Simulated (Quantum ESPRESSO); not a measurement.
# Energy of Au along an even scaling of the cell

System: Au (P-1, 2 atoms in the cell).
Method: Kohn-Sham DFT of a periodic cell, PBEsol, GBRV 1.5 PBEsol, no spin polarisation (Quantum ESPRESSO 7.5).

The 7 runs differ only in the geometry, by an even scaling of the cell at fixed fractional positions. The structure derives from a Materials Project entry.

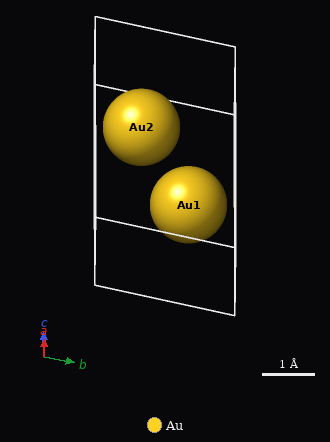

Figure 1. The structure of run 4 (spheres-only view of the cell of the calculation, seen at an oblique angle; atoms are numbered from 1 in the order of the input). An atom can appear more than once, as a periodic image.

### Input file of run 4
```
&CONTROL
  calculation = 'scf'
  prefix = 'pwscf'
  outdir = './tmp'
  pseudo_dir = './pseudo'
  tprnfor = .true.
  tstress = .true.
  disk_io = 'low'
/
&SYSTEM
  ibrav = 0
  celldm(1) = 8
  nat = 2
  ntyp = 1
  ecutwfc = 45
  ecutrho = 360
  nbnd = 18
  occupations = 'smearing'
  smearing = 'fd'
  degauss = 0.00367493
/
&ELECTRONS
  conv_thr = 4d-10
  electron_maxstep = 120
  mixing_beta = 0.5
/
ATOMIC_SPECIES
Au   196.9666 au_pbesol_v1.uspp.F.UPF
CELL_PARAMETERS alat
  0.6650629032890   0.0000000000000   0.0000000000000
 -0.0030602571863   0.6661708806128   0.0000000000000
 -0.2687879461160  -0.2800127575121   1.1631297445939
ATOMIC_POSITIONS crystal
Au     0.6728620000    0.6659620000    0.2740550000
Au     0.3271380000    0.3340380000    0.7259450000
K_POINTS automatic
10 10 6 0 0 0
```

### File pp_density.in of run 4
```
&INPUTPP
  prefix = 'pwscf'
  outdir = './tmp'
  filplot = 'density.dat'
  plot_num = 0
/
&PLOT
  nfile = 1
  filepp(1) = 'density.dat'
  iflag = 3
  output_format = 6
  fileout = 'density.cube'
/
```

### File pp_potential.in of run 4
```
&INPUTPP
  prefix = 'pwscf'
  outdir = './tmp'
  filplot = 'potential.dat'
  plot_num = 11
/
&PLOT
  nfile = 1
  filepp(1) = 'potential.dat'
  iflag = 3
  output_format = 6
  fileout = 'potential.cube'
/
```

Command:
```bash
OMP_NUM_THREADS=1 mpirun -n 2 pw.x -nk 2 -in pw.in > pw.out
OMP_NUM_THREADS=1 mpirun -n 1 pp.x -in pp_density.in > pp_density.out
OMP_NUM_THREADS=1 mpirun -n 1 pp.x -in pp_potential.in > pp_potential.out
```

Lattice vectors (Å) and fractional positions of run 4:
```
   2.815489    0.000000    0.000000
  -0.012955    2.820180    0.000000
  -1.137892   -1.185411    4.924014
Au  0.672862  0.665962  0.274055
Au  0.327138  0.334038  0.725945
```

Run 3 has the same physical settings and fractional positions; its lattice vectors (Å) are:
```
   2.796593    0.000000    0.000000
  -0.012868    2.801252    0.000000
  -1.130255   -1.177455    4.890966
```

### Results, with one run withheld

| run | volume per atom (Å³) | free energy per atom, from the lowest run given (meV) | pressure (GPa) |
| --- | --- | --- | --- |
| 1 | 18.376 | 0.00 | −0.57 |
| 2 | 18.767 | 4.89 | −3.53 |
| 3 | 19.158 | ? | ? |
| 4 | 19.549 | 33.89 | −8.27 |
| 5 | 19.940 | 56.23 | −10.15 |
| 6 | 20.331 | 82.82 | −11.75 |
| 7 | 20.722 | 113.06 | −13.13 |

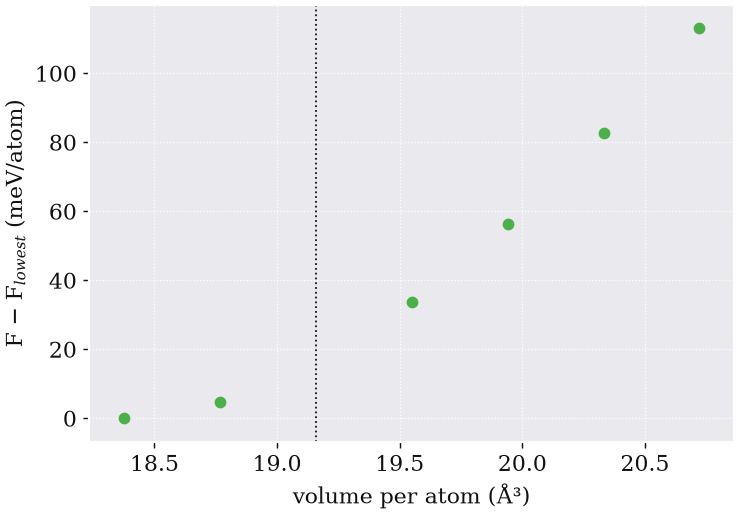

Figure 2. Free energy per atom of the runs given; the dotted line marks run 3.

Estimate the energy of run 3 from the others.

A cubic polynomial in V^(−2/3) (the Birch–Murnaghan form), fitted to the 6 runs given, misses them by at most 0.01 meV per atom. With x = V^(−2/3) − 0.13763 Å⁻², it reads F = 35.761 − 11163 x + 8.2927e+05 x² + 6.2209e+06 x³ (meV per atom). At run 3 it gives 16.50 meV per atom, and the run itself gives 16.49. The slope of the fit gives a pressure −dF/dV of −6.00 GPa there, and the run prints −6.08 GPa. The two needn't agree exactly: the fit is approximate, and the printed stress carries an error of its own. The fit has no minimum inside this range.

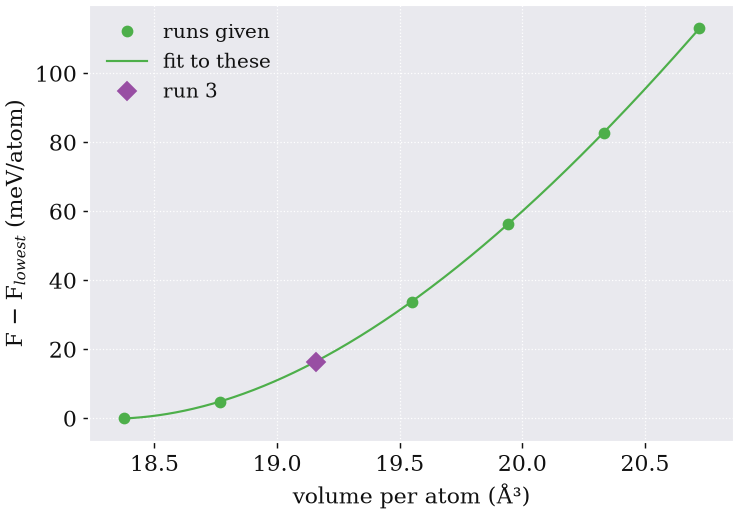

Figure 3. The fit and the withheld run.

### Some lines of the output (run 3)
```
[...]
     total energy              =    -229.43006281 Ry
     total energy              =    -229.47392585 Ry
     total energy              =    -229.47665760 Ry
     total energy              =    -229.47677482 Ry
     total energy              =    -229.47678065 Ry
     total energy              =    -229.47678748 Ry
     total energy              =    -229.47678716 Ry
     total energy              =    -229.47678758 Ry
     total energy              =    -229.47678759 Ry
     the Fermi energy is    12.7279 ev
!    total energy              =    -229.47678759 Ry
     The total energy is F=E-TS. E is the sum of the following terms:
     Computing stress (Cartesian axis) and pressure
          total   stress  (Ry/bohr**3)                   (kbar)     P=      -60.83
```

Notes: Spin–orbit coupling is left out, which matters for Au.

Cost: 7 timed runs behind this (PBEsol single point; inputs of 2 atoms) took 76 to 86 s of wall time each (median 82 s), on 2 MPI ranks of Arm Neoverse V1. The hosts were shared with other jobs, which can slow a run.
